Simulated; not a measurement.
## Mending a single-point calculation on Ta

System: Ta (Im-3m, 1 atom in the cell, total charge +6).
Method of the first run: DFT, PBE, plane waves, PAW, no spin polarisation.

The structure derives from an entry of the Crystallography Open Database. Some settings of this run were made unusual or wrong on purpose. Text and figures count atoms from 1; the logs count them from 0 in places.

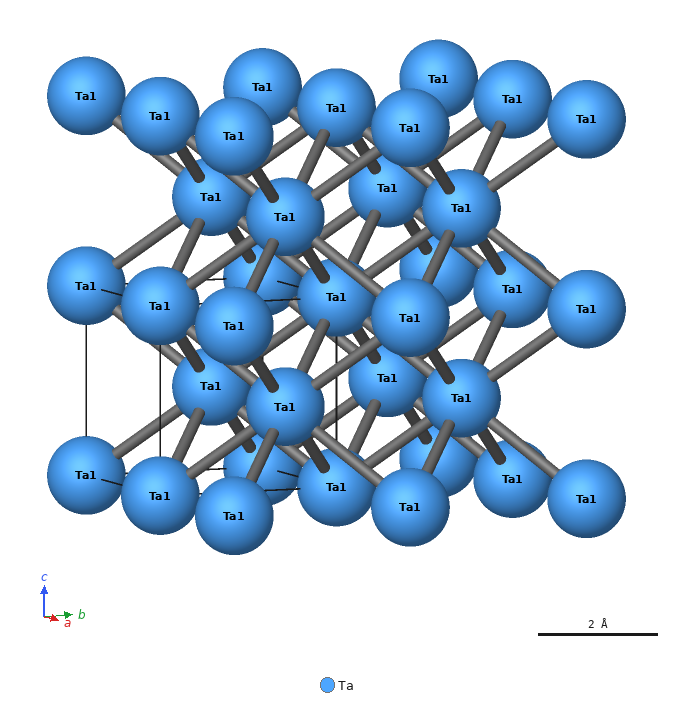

Figure 1. The input geometry (ball-and-stick view of the cell 2 times as large as that of the calculation, set on its symmetry axes, repeated 2 × 2 × 2, seen slightly off an axis; atoms are numbered from 1 in the order of the input). Near neighbours in the crystal (not all of them lie inside the picture): Ta has 8 Ta at 2.79 Å.

## Input file, the first run
```yaml
crystal:
  lattice:
    - [-1.6080400491, 1.6080400491, 1.6080400491]
    - [1.6080400491, -1.6080400491, 1.6080400491]
    - [1.6080400491, 1.6080400491, -1.6080400491]
  atoms:
    - { symbol: Ta, position: [0.0, 0.0, 0.0] }
basis:
  ecutwfc: 420
kpoints:
  mp_grid: { grid: [18, 18, 18] }
hamiltonian:
  xc: pbe
scf:
  occupations: { method: gaussian, width: 0.1 }
  max_iter: 80
output:
  forces: true
  eigenvalues: true
  stress: true
total_charge: 6
```

Command:
```bash
dft run input.yaml --threads 1 --pin off --max-ram 2560MiB --backend cpu --events-out ev --progress --plain --runs-dir out
```

Hardware: 1 thread of Intel Xeon (Granite Rapids), 64 GiB of memory available, shared host.

## Output, shortened to warnings, some set-up lines, iterations and results (the first run)
```
Basis set: ecut = 420 eV, 321 PW (Γ), exchange–correlation on 40×40×40 points (8 copies of the dense FFT grid, shifted against one another)
Symmetry: 48 space group operations
k-points: 195 of 5832
Initial density: superposition of atomic densities (neutral atoms scaled as one to the charged cell's electrons: chi_scale 0, normalization atom), corrected by the library's trained network
[...]
SCF iter   1: F=—  HF=-10033.433239 eV  |F-HF|=—  |Δ(HF+E_count)|=         —  Δρ=4.43e-1  dr2=2.93e1  ethr=1.77e-3  ⟨swp⟩=5.9  Hψ=12744  notcnv=0
SCF iter   2: F=—  HF=-10018.487689 eV  |F-HF|=—  |Δ(HF+E_count)|=    1.49e1  Δρ=1.67e-1  dr2=4.62e0  ethr=1.77e-3  ⟨swp⟩=4.2  Hψ=6310  notcnv=0
SCF iter   3: F=—  HF=-10016.171156 eV  |F-HF|=—  |Δ(HF+E_count)|=    2.32e0  Δρ=1.85e-2  dr2=1.88e-2  ethr=1.77e-3  ⟨swp⟩=4.3  Hψ=5215  notcnv=0
SCF iter   4: F=—  HF=-10016.166675 eV  |F-HF|=—  |Δ(HF+E_count)|=   4.48e-3  Δρ=1.59e-3  dr2=3.68e-4  ethr=2.69e-4  ⟨swp⟩=2.9  Hψ=3031  notcnv=0
SCF iter   5: F=—  HF=-10016.166415 eV  |F-HF|=—  |Δ(HF+E_count)|=   2.60e-4  Δρ=1.31e-4  dr2=1.45e-6  ethr=5.26e-6  ⟨swp⟩=2.2  Hψ=2191  notcnv=0
SCF iter   6: F=—  HF=-10016.166414 eV  |F-HF|=—  |Δ(HF+E_count)|=   7.45e-7  Δρ=1.49e-5  dr2=8.82e-9  ethr=1.43e-9  ⟨swp⟩=7.8  Hψ=11475  notcnv=0
SCF iter   7: F=-10016.166414 eV  HF=-10016.166414 eV  |F-HF|=9.28e-11  |Δ(HF+E_count)|=   5.48e-9  Δρ=1.46e-6  dr2=9.75e-11  ethr=1.26e-10  ⟨swp⟩=2.0  Hψ=4477  notcnv=0
SCF 1 converged in 7 iterations: F = -10016.166414 eV  dr2 = 9.75e-11
SCF converged after 7 iterations
Free energy (F): -10016.166414 eV
Harris-Foulkes:  -10016.166414 eV  (|F-HF|=9.28e-11)
Internal energy: -10016.123051 eV  (E = F + TS)
E sigma→0 (E₀):  -10016.144732 eV
Entropy (-TS):   -0.043363 eV (-43.363 meV/atom)
Fermi energy:    -16.549854 eV
--- Per-component energies (eV) ---
  E_band       = -187.895936
  E_kinetic    = 232.288273
  E_local      = -479.009164  (includes V_loc(G=0)·N_el)
  E_nonlocal   = -1.454907
  E_hartree    = 135.284626
  E_xc         = -150.935170
  E_vxc        = -118.182042  (∫ρ·V_xc dr)
  E_paw        = -8375.431174  (= ΣΔE_a)
  E_vpaw       = -92.107347  (= ΣTr[D̂ρ^β])
  E_aug_tail   = 0.000124  (compensation charges beyond the density's cutoff)
  E_ewald      = -1376.865658
  E_smearing   = -0.043363  (= −TS)
  E_closure    = -0.000000  (closes the sum)
  E_deformation_potential = 177.735654  (in the stress; not in F)
  Σ components = -10016.166414   (vs F -10016.166414, Δ=0.00e0)
--- Forces (eV/Å), atoms counted from 1 ---
  atom   1  Ta    -0.00000000     0.00000000    -0.00000000
  max |Σ_I F_I| component: 3.08e-32 eV/Å
--- Stress (GPa, compression-positive) ---
      415.746591       0.000000       0.000000
        0.000000     415.746591      -0.000000
        0.000000       0.000000     415.746591
  P = ⅓ Tr σ = 415.7466 GPa (4157.466 kbar)
```

Q: What should be changed in this input?

A: This input holds a deliberate fault: a charge that the system can't hold (`total_charge`). So large a charge makes the cell unphysical, and its energy depends on the uniform background. The program still converged; that alone doesn't make its numbers results for the intended system.

A run of the same system that converges differs from this input as follows (lines with − go, lines with + come):
```diff
-  max_iter: 80
-total_charge: 6
```

## Output, shortened to warnings, some set-up lines, iterations and results (the second run)
```
Basis set: ecut = 420 eV, 321 PW (Γ), exchange–correlation on 40×40×40 points (8 copies of the dense FFT grid, shifted against one another)
Symmetry: 48 space group operations
k-points: 195 of 5832
Initial density: superposition of atomic densities (neutral atoms: chi_scale 0, normalization atom), corrected by the library's trained network
[...]
SCF iter   1: F=—  HF=-9932.150605 eV  |F-HF|=—  |Δ(HF+E_count)|=         —  Δρ=2.49e-3  dr2=4.35e-4  ethr=1.77e-3  ⟨swp⟩=5.2  Hψ=12024  notcnv=0
SCF iter   2: F=—  HF=-9932.150252 eV  |F-HF|=—  |Δ(HF+E_count)|=   3.53e-4  Δρ=1.03e-3  dr2=4.67e-5  ethr=3.34e-6  ⟨swp⟩=2.4  Hψ=4768  notcnv=0
SCF iter   3: F=—  HF=-9932.150298 eV  |F-HF|=—  |Δ(HF+E_count)|=   4.59e-5  Δρ=2.57e-4  dr2=2.58e-6  ethr=3.59e-7  ⟨swp⟩=2.1  Hψ=2628  notcnv=0
SCF iter   4: F=-9932.150301 eV  HF=-9932.150301 eV  |F-HF|=4.15e-8  |Δ(HF+E_count)|=   3.36e-6  Δρ=2.76e-5  dr2=5.69e-8  ethr=1.98e-8  ⟨swp⟩=2.4  Hψ=3288  notcnv=0
SCF iter   5: F=-9932.150301 eV  HF=-9932.150301 eV  |F-HF|=8.82e-10  |Δ(HF+E_count)|=   2.64e-8  Δρ=7.15e-6  dr2=2.66e-9  ethr=4.38e-10  ⟨swp⟩=2.1  Hψ=3010  notcnv=0
SCF iter   6: F=-9932.150301 eV  HF=-9932.150301 eV  |F-HF|=3.09e-11  |Δ(HF+E_count)|=  4.17e-10  Δρ=7.84e-7  dr2=3.79e-11  ethr=2.04e-11  ⟨swp⟩=2.4  Hψ=7236  notcnv=0
SCF 1 converged in 6 iterations: F = -9932.150301 eV  dr2 = 3.79e-11
SCF converged after 6 iterations
Free energy (F): -9932.150301 eV
Harris-Foulkes:  -9932.150301 eV  (|F-HF|=3.09e-11)
Internal energy: -9932.144898 eV  (E = F + TS)
E sigma→0 (E₀):  -9932.147599 eV
Entropy (-TS):   -0.005404 eV (-5.404 meV/atom)
Fermi energy:    20.385464 eV
--- Per-component energies (eV) ---
  E_band       = -79.876623
  E_kinetic    = 369.418918
  E_local      = -501.595045  (includes V_loc(G=0)·N_el)
  E_nonlocal   = 15.909705
  E_hartree    = 177.898281
  E_xc         = -219.643122
  E_vxc        = -205.630132  (∫ρ·V_xc dr)
  E_paw        = -8397.268138  (= ΣΔE_a)
  E_vpaw       = -113.776895  (= ΣTr[D̂ρ^β])
  E_aug_tail   = 0.000162  (compensation charges beyond the density's cutoff)
  E_ewald      = -1376.865658
  E_smearing   = -0.005404  (= −TS)
  E_closure    = 0.000000  (closes the sum)
  Σ components = -9932.150301   (vs F -9932.150301, Δ=0.00e0)
--- Forces (eV/Å), atoms counted from 1 ---
  atom   1  Ta    -0.00000000    -0.00000000     0.00000000
  max |Σ_I F_I| component: 6.57e-32 eV/Å
--- Stress (GPa, compression-positive) ---
       21.976932       0.000000      -0.000000
        0.000000      21.976932      -0.000000
        0.000000       0.000000      21.976932
  P = ⅓ Tr σ = 21.9769 GPa (219.769 kbar)
```

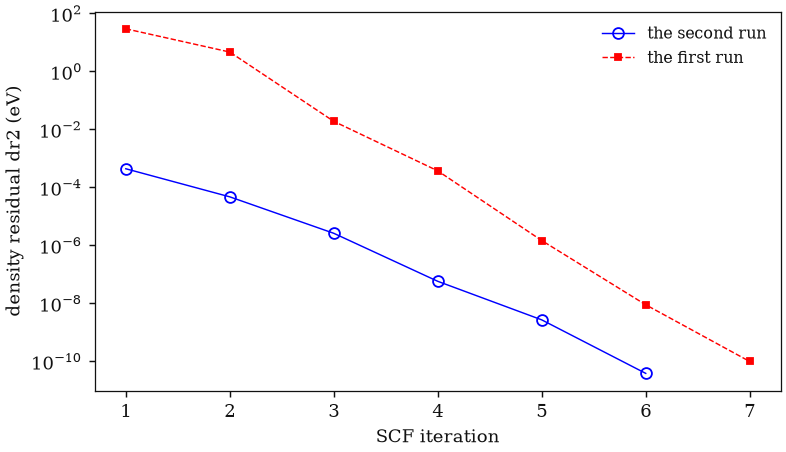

Figure 2. Convergence of the two runs: density residual dr2 against the SCF iteration. The second run takes 6 iterations in all, and the first run takes 7.

## The two runs side by side

| quantity | the first run | the second run |
| --- | --- | --- |
| outcome | converged | converged |
| free energy per atom (eV) | −10016.1664 | −9932.1503 |
| energy per atom, smearing taken to zero (eV) | −10016.1447 | −9932.1476 |
| gap on the mesh (eV) | 0.00 | 0.00 |
| pressure (GPa) | 415.75 | 21.98 |
| largest force (eV/Å) | 0.000 | 0.000 |
| SCF iterations | 7 | 6 |
| irreducible k-points | 195 | 195 |
| plane waves at Γ | 321 | 321 |
| wall time (shared host) | 1.3 s | 1.2 s |

The total energies belong to different systems, so their difference says nothing on which is more stable or more accurate. The pressure goes from 415.75 to 21.98 GPa. A charged cell is computed with a uniform neutralising background, so its energy and pressure depend on the cell and aren't those of a real crystal. The SCF takes 6 iterations against 7.

Notes on the second run: Spin–orbit coupling is left out, which matters for Ta. The cell is under a pressure of 22 GPa at this level, so it is not at its volume of zero pressure.
